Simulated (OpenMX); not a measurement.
# A series of single points on LuSe

System: LuSe (2 atoms in the cell).
Method: Kohn-Sham DFT of a periodic cell, PBE, OpenMX 2013 PBE set, no spin polarisation (OpenMX 3.8.5).

The 7 runs differ only in the geometry, by an even scaling of the cell at fixed fractional positions. The structure derives from an entry of the Crystallography Open Database.

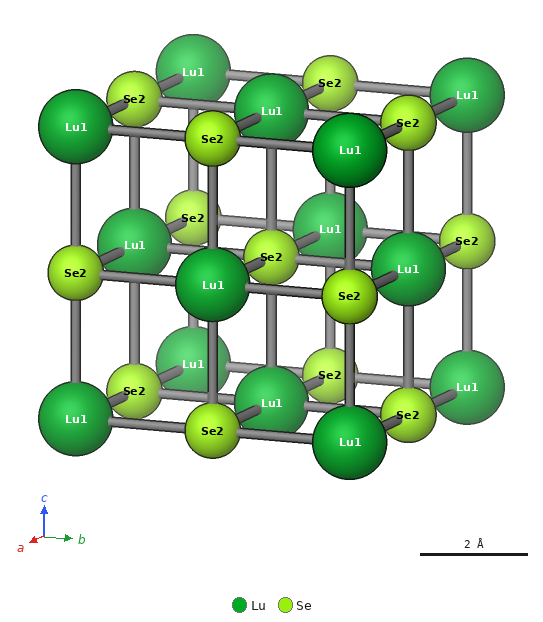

Figure 1. The structure of run 4 (ball-and-stick view of the cell 4 times as large as that of the calculation, set on its symmetry axes, seen slightly off an axis; atoms are numbered from 1 in the order of the input). An atom can appear more than once, as a periodic image.

## Input of run 4
```
System.CurrrentDirectory             ./
System.Name                          LuSe
DATA.PATH                            ./DFT_DATA13
level.of.stdout                      1
level.of.fileout                     1
Species.Number                       2
<Definition.of.Atomic.Species
  Lu  Lu8.0-s3p2d2f1         Lu_PBE13
  Se  Se7.0-s3p2d2           Se_PBE13
Definition.of.Atomic.Species>

Atoms.Number                         2
Atoms.SpeciesAndCoordinates.Unit     FRAC
<Atoms.SpeciesAndCoordinates
    1  Lu    0.0000000000    0.0000000000    0.0000000000   5.500  5.500
    2  Se    0.5000000000    0.5000000000    0.5000000000   3.000  3.000
Atoms.SpeciesAndCoordinates>

Atoms.UnitVectors.Unit               Ang
<Atoms.UnitVectors
     0.0000000000    2.7880000000    2.7880000000
     2.7880000000    0.0000000000    2.7880000000
     2.7880000000    2.7880000000    0.0000000000
Atoms.UnitVectors>

scf.XcType                           GGA-PBE
scf.SpinPolarization                 off
scf.ElectronicTemperature            580.226
scf.energycutoff                     300.0
scf.maxIter                          100
scf.EigenvalueSolver                 band
scf.Kgrid                            9 9 9
scf.Mixing.Type                      rmm-diisk
scf.Init.Mixing.Weight               0.05
scf.Min.Mixing.Weight                0.001
scf.Max.Mixing.Weight                0.3
scf.Mixing.History                   25
scf.Mixing.StartPulay                8
scf.criterion                        1.0e-8
scf.stress.tensor                    on
MD.Type                              nomd
```

Command:
```bash
openmx LuSe.dat -nt 1 > LuSe.std
```

Run 6 has the same physical settings and fractional positions; its lattice vectors (Å) are:
```
   0.000000    2.824688    2.824688
   2.824688    0.000000    2.824688
   2.824688    2.824688    0.000000
```

## Results, with one run withheld

```tsv
run	volume per atom (Å³)	free energy per atom, from the lowest run given (meV)
1	20.371	81.24
2	20.804	53.17
3	21.238	31.70
4	21.671	16.20
5	22.104	6.11
6	22.538	?
7	22.971	0.00
```

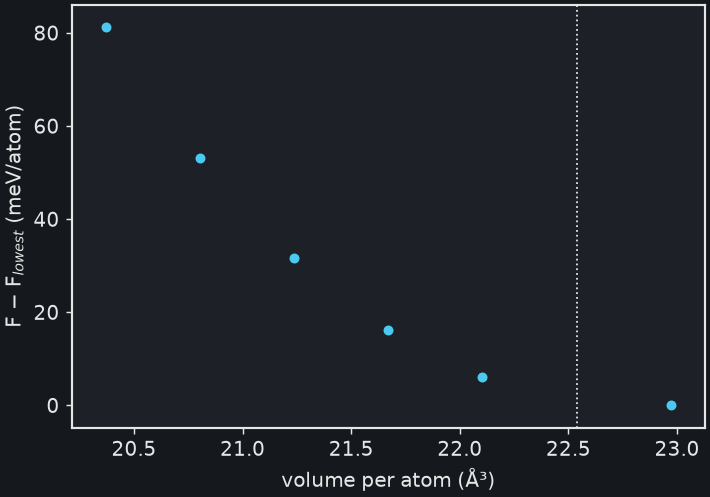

Figure 2. Free energy per atom of the runs given; the dotted line marks run 6.

Estimate the energy of run 6 from the others.

A cubic polynomial in V^(−2/3) (the Birch–Murnaghan form), fitted to the 6 runs given, misses them by at most 0.01 meV per atom. With x = V^(−2/3) − 0.12934 Å⁻², it reads F = 21.712 + 8571.6 x + 8.4471e+05 x² + 1.1033e+06 x³ (meV per atom). At run 6 it gives 0.85 meV per atom, and the run itself gives 0.93. The fit has its minimum at 22.842 Å³ per atom, where V d²F/dV² gives 79.6 GPa: the bulk modulus at this level, since symmetry fixes the shape and the positions.

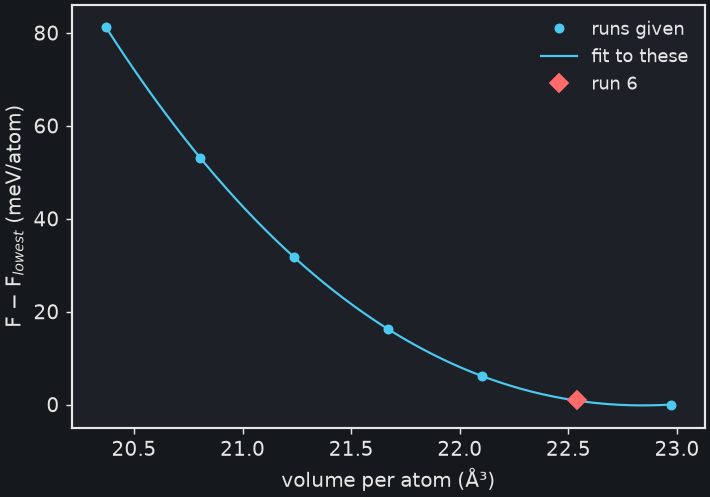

Figure 3. The fit and the withheld run.

## Some lines of the output (run 6)
```
[...]
  Cell_Volume =    304.185249564154 (Bohr^3)
        Total energy (Hartree) at MD = 1
   kloop=0
   kloop=1
   kloop=364
```

Notes: With a small basis of atomic orbitals these values can differ much from converged plane-wave results.

Timing: 7 timed runs behind this (PBE single point; inputs of 2 atoms) took 97 s to 1.9 min of wall time each (median 1.7 min), on one thread of Arm Neoverse V1. The hosts were shared with other jobs.
